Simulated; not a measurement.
# Single-point calculation of Ti6O (part 2 of 2)

Ti6O (P-31c, 14 atoms in the cell); DFT PBEsol, scalar-relativistic, plane waves, PAW, spin-polarised; cutoff 420 eV, 6×6×2 k-mesh, Gaussian smearing of 0.1 eV, collinear spins. The structure derives from an entry of the Crystallography Open Database.

Geometry of the input (Å; fractional positions):
```
5.1400  0.0000  0.0000
-2.5700  4.4514  0.0000
0.0000  0.0000  9.4800
Ti 0.6667  1.0000  0.1250
Ti 0.0000  0.6668  0.1250
Ti 0.3332  0.3333  0.1250
Ti 1.0000  0.6667  0.6250
Ti 0.6668  0.0000  0.6250
Ti 0.3333  0.3332  0.6250
Ti 0.3333  0.0000  0.8750
Ti 1.0000  0.3332  0.8750
Ti 0.6668  0.6667  0.8750
Ti 0.0000  0.3333  0.3750
Ti 0.3332  1.0000  0.3750
Ti 0.6667  0.6668  0.3750
O  0.3333  0.6667  0.7500
O  0.6667  0.3333  0.2500
```

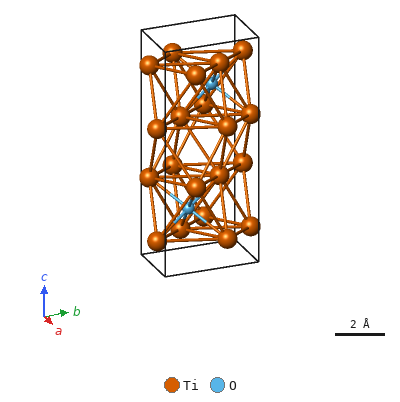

The structure as given in the input (ball-and-stick view of the cell of the calculation, seen slightly off an axis). An atom can appear more than once, as a periodic image.

**Output, continued**
```
--- Forces (eV/Å), atoms counted from 1 ---
  atom   1  Ti    -0.15359902     0.32354036    -0.48825428
  atom   2  Ti    -0.20339466    -0.29479084    -0.48825428
  atom   3  Ti     0.35699368    -0.02874952    -0.48825428
  atom   4  Ti     0.35699368     0.02874952    -0.48825428
  atom   5  Ti    -0.15359902    -0.32354036    -0.48825428
  atom   6  Ti    -0.20339466     0.29479084    -0.48825428
  atom   7  Ti     0.15359902    -0.32354036     0.48825428
  atom   8  Ti     0.20339466     0.29479084     0.48825428
  atom   9  Ti    -0.35699368     0.02874952     0.48825428
  atom  10  Ti    -0.35699368    -0.02874952     0.48825428
  atom  11  Ti     0.15359902     0.32354036     0.48825428
  atom  12  Ti     0.20339466    -0.29479084     0.48825428
  atom  13  O     -0.00000000     0.00000000     0.00000000
  atom  14  O     -0.00000000     0.00000000     0.00000000
  max |Σ_I F_I| component: 1.67e-16 eV/Å
--- Stress (GPa, compression-positive) ---
       -6.170267      -0.000000      -0.000000
        0.000000      -6.170267       0.000000
       -0.000000       0.000000      -6.284714
  P = ⅓ Tr σ = -6.2084 GPa (-62.084 kbar)
--- Band table (eV; the first three rows and the last of 28) ---
  k-point 0 ↑: bands = ["-43.2547", "-43.1980", "-43.1921", "-43.1347", "-43.1206", "-43.1206", "-43.1205", "-43.1205", "-43.1186", "-43.1186", "-43.1186", "-43.1186", "-20.0098", "-19.8640", "-19.7897", "-19.7897", "-19.7560", "-19.7560", "-19.7159", "-19.6404", "-19.6338", "-19.6317", "-19.6253", "-19.6136", "-19.6136", "-19.6020", "-19.6020", "-19.5767", "-19.5738", "-19.5372", "-19.5372", "-19.5343", "-19.5343", "-19.5130", "-19.4876", "-19.3890", "-19.3890", "-19.3673", "-19.3673", "-19.3364", "-19.3364", "-19.2987", "-19.2987", "-19.2960", "-19.2960", "-19.2826", "-19.2554", "-19.2554", "-7.2149", "-7.1975", "6.0821", "6.2685", "6.3119", "6.3119", "6.3275", "6.3275", "8.0061", "9.7951", "10.0870", "11.5078", "11.8668", "11.9099", "11.9992", "11.9992", "12.1287", "12.1287", "12.2004", "12.2052", "12.3555", "12.5469", "12.6355", "12.6355", "12.8905", "12.8905", "13.1137", "13.1137", "13.2472", "13.2717", "13.2717", "13.4856", "13.6035", "13.8212", "13.8212", "13.8659", "13.8659", "14.0035", "14.0035", "14.1224", "14.5201", "14.5201", "14.8692", "14.8850", "14.8850", "14.9194", "14.9428", "14.9719", "15.0735", "15.0735", "15.5460", "15.5460", "15.9284"]
  k-point 1 ↑: bands = ["-43.2373", "-43.2373", "-43.1524", "-43.1524", "-43.1205", "-43.1205", "-43.1205", "-43.1205", "-43.1186", "-43.1186", "-43.1186", "-43.1186", "-19.9364", "-19.9364", "-19.7453", "-19.7453", "-19.7453", "-19.7453", "-19.7237", "-19.7237", "-19.6824", "-19.6824", "-19.6824", "-19.6824", "-19.6569", "-19.6569", "-19.5643", "-19.5643", "-19.5170", "-19.5170", "-19.4505", "-19.4505", "-19.4505", "-19.4505", "-19.4150", "-19.4150", "-19.4150", "-19.4150", "-19.3790", "-19.3790", "-19.3267", "-19.3267", "-19.3267", "-19.3267", "-19.2679", "-19.2679", "-19.2679", "-19.2679", "-7.2062", "-7.2062", "6.1601", "6.1601", "6.3198", "6.3198", "6.3198", "6.3198", "8.5946", "8.5946", "11.1987", "11.1987", "12.0136", "12.0136", "12.1091", "12.1091", "12.1091", "12.1091", "12.1155", "12.1155", "12.3541", "12.3541", "12.5972", "12.5972", "12.5972", "12.5972", "13.2261", "13.2261", "13.3535", "13.3535", "13.3535", "13.3535", "13.7777", "13.7777", "13.7777", "13.7777", "13.9308", "13.9308", "14.2331", "14.2331", "14.2331", "14.2331", "14.7644", "14.7644", "15.1903", "15.1903", "15.1903", "15.1903", "15.4328", "15.4328", "15.4328", "15.4328", "15.4414"]
  k-point 2 ↑: bands = ["-43.2464", "-43.1920", "-43.1863", "-43.1361", "-43.1324", "-43.1313", "-43.1239", "-43.1229", "-43.1220", "-43.1213", "-43.1115", "-43.1102", "-19.9985", "-19.8831", "-19.8192", "-19.8056", "-19.7781", "-19.7567", "-19.7116", "-19.6588", "-19.6485", "-19.6396", "-19.6159", "-19.6063", "-19.6056", "-19.5907", "-19.5747", "-19.5650", "-19.5511", "-19.5427", "-19.5382", "-19.4846", "-19.4754", "-19.4636", "-19.4392", "-19.3981", "-19.3932", "-19.3718", "-19.3707", "-19.3658", "-19.3504", "-19.3261", "-19.3219", "-19.3075", "-19.3049", "-19.2932", "-19.2894", "-19.2613", "-7.2099", "-7.1949", "6.1462", "6.2356", "6.2897", "6.2907", "6.3013", "6.3195", "8.3236", "10.0050", "10.1648", "11.5217", "11.6556", "11.7491", "11.8468", "11.8522", "11.9401", "11.9716", "12.0807", "12.1995", "12.2720", "12.2898", "12.8221", "12.8572", "12.8885", "13.0188", "13.0570", "13.1508", "13.2262", "13.2495", "13.3109", "13.3827", "13.5058", "13.6960", "13.8954", "13.9095", "13.9917", "14.0227", "14.1375", "14.3293", "14.4269", "14.5951", "14.6280", "14.6875", "14.7550", "14.8289", "14.9116", "14.9349", "15.3011", "15.4796", "15.5074", "15.5348", "15.9198"]
  k-point 13 ↓: bands = ["-43.1716", "-43.1716", "-43.1682", "-43.1680", "-43.1680", "-43.1675", "-43.1214", "-43.1214", "-43.1202", "-43.1202", "-43.1200", "-43.1194", "-19.9269", "-19.9269", "-19.8062", "-19.7886", "-19.7886", "-19.7590", "-19.6921", "-19.6921", "-19.6569", "-19.6530", "-19.6530", "-19.6298", "-19.5945", "-19.5945", "-19.5799", "-19.5481", "-19.5481", "-19.5319", "-19.4482", "-19.4404", "-19.4271", "-19.4271", "-19.4145", "-19.4145", "-19.3811", "-19.3811", "-19.3779", "-19.3689", "-19.3689", "-19.3664", "-19.3343", "-19.3264", "-19.3181", "-19.3181", "-19.3137", "-19.3137", "-7.1896", "-7.1896", "6.1404", "6.1755", "6.1755", "6.2294", "6.3910", "6.3910", "10.3274", "10.5721", "10.5721", "10.8477", "10.8477", "10.8976", "11.5632", "11.7284", "11.7284", "11.7329", "11.9967", "11.9967", "12.0288", "12.1859", "12.2653", "12.2653", "12.6390", "12.6390", "13.0213", "13.0216", "13.0216", "13.0675", "13.6245", "13.6245", "13.8509", "13.9492", "14.1459", "14.1459", "14.2733", "14.2733", "14.3073", "14.3313", "14.3313", "14.3363", "14.8365", "15.0658", "15.0658", "15.4604", "15.4604", "15.6047", "15.7189", "15.7189", "15.8118", "15.8646", "15.9070"]
--- Löwdin populations: 14 sites ---
  site symbol       q [e]    m [muB]
     0     Ti     11.7537    -0.0000
     1     Ti     11.7537    -0.0000
     2     Ti     11.7537    -0.0000
     3     Ti     11.7537    -0.0000
     4     Ti     11.7537    -0.0000
     5     Ti     11.7537    -0.0000
     6     Ti     11.7537    -0.0000
     7     Ti     11.7537    -0.0000
     8     Ti     11.7537    -0.0000
     9     Ti     11.7537    -0.0000
    10     Ti     11.7537    -0.0000
    11     Ti     11.7537    -0.0000
    12      O      6.6289     0.0000
    13      O      6.6289     0.0000
  spilling = 0.010881 (of n_electrons = 156.000000)
```

**File populations.tsv**
```
# site	symbol	l	j	q_up	q_dn
# orbitals = lowdin
# n_electrons = 156.000000
# spilling = 0.010881
0	Ti	0_3S	-	0.964382	0.964382
0	Ti	0_4S	-	0.433813	0.433813
0	Ti	1_3P	-	2.994895	2.994895
0	Ti	2_3D	-	1.483778	1.483778
1	Ti	0_3S	-	0.964382	0.964382
1	Ti	0_4S	-	0.433813	0.433813
1	Ti	1_3P	-	2.994895	2.994895
1	Ti	2_3D	-	1.483778	1.483778
2	Ti	0_3S	-	0.964382	0.964382
2	Ti	0_4S	-	0.433813	0.433813
2	Ti	1_3P	-	2.994895	2.994895
2	Ti	2_3D	-	1.483778	1.483778
3	Ti	0_3S	-	0.964382	0.964382
3	Ti	0_4S	-	0.433813	0.433813
3	Ti	1_3P	-	2.994895	2.994895
3	Ti	2_3D	-	1.483778	1.483778
4	Ti	0_3S	-	0.964382	0.964382
4	Ti	0_4S	-	0.433813	0.433813
4	Ti	1_3P	-	2.994895	2.994895
4	Ti	2_3D	-	1.483778	1.483778
5	Ti	0_3S	-	0.964382	0.964382
5	Ti	0_4S	-	0.433813	0.433813
5	Ti	1_3P	-	2.994895	2.994895
5	Ti	2_3D	-	1.483778	1.483778
6	Ti	0_3S	-	0.964382	0.964382
6	Ti	0_4S	-	0.433813	0.433813
6	Ti	1_3P	-	2.994895	2.994895
6	Ti	2_3D	-	1.483778	1.483778
7	Ti	0_3S	-	0.964382	0.964382
7	Ti	0_4S	-	0.433813	0.433813
7	Ti	1_3P	-	2.994895	2.994895
7	Ti	2_3D	-	1.483778	1.483778
8	Ti	0_3S	-	0.964382	0.964382
8	Ti	0_4S	-	0.433813	0.433813
8	Ti	1_3P	-	2.994895	2.994895
8	Ti	2_3D	-	1.483778	1.483778
9	Ti	0_3S	-	0.964382	0.964382
9	Ti	0_4S	-	0.433813	0.433813
9	Ti	1_3P	-	2.994895	2.994895
9	Ti	2_3D	-	1.483778	1.483778
10	Ti	0_3S	-	0.964382	0.964382
10	Ti	0_4S	-	0.433813	0.433813
10	Ti	1_3P	-	2.994895	2.994895
10	Ti	2_3D	-	1.483778	1.483778
11	Ti	0_3S	-	0.964382	0.964382
11	Ti	0_4S	-	0.433813	0.433813
11	Ti	1_3P	-	2.994895	2.994895
11	Ti	2_3D	-	1.483778	1.483778
12	O	0_2S	-	0.861199	0.861199
12	O	1_2P	-	2.453240	2.453240
13	O	0_2S	-	0.861199	0.861199
13	O	1_2P	-	2.453240	2.453240
```

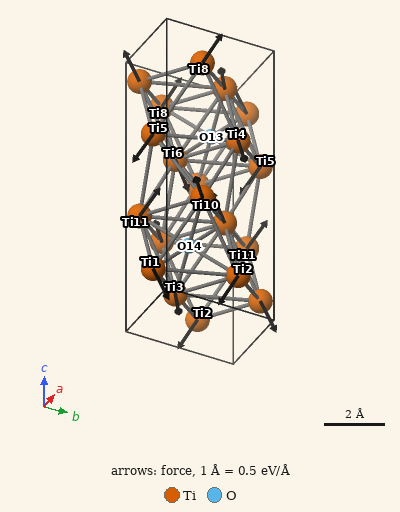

Forces on the atoms as black arrows (ball-and-stick view of the cell of the calculation, seen at an oblique angle; atoms are numbered from 1 in the order of the input). The largest act on all 12 Ti atoms (0.61 eV/Å). The geometry is not a stationary point of this energy.

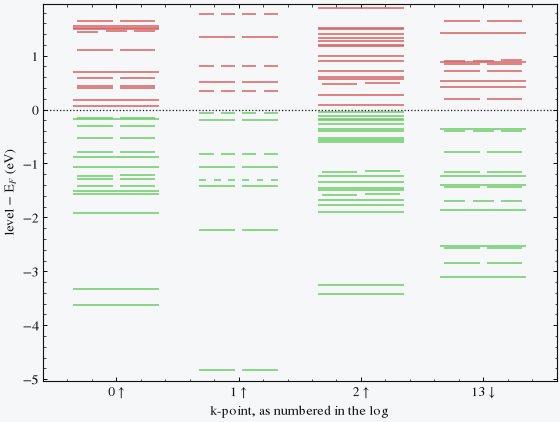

Kohn–Sham levels near the Fermi level (dotted) at the few k-points that the log prints; levels within 0.02 eV of each other stand side by side. The system is metallic on the full mesh.

Cost: the PBEsol single point behind this (14 atoms in its input) needed 48 s of wall time on 4 threads of AMD EPYC (Zen 3), with a peak memory of 1.1 GiB. Launch command: `dft run input.yaml --threads 4 --pin off --max-ram 10240MiB --backend cpu --events-out ev --progress --plain --runs-dir out`. The host was shared, so the time is rough. The program was a development build.
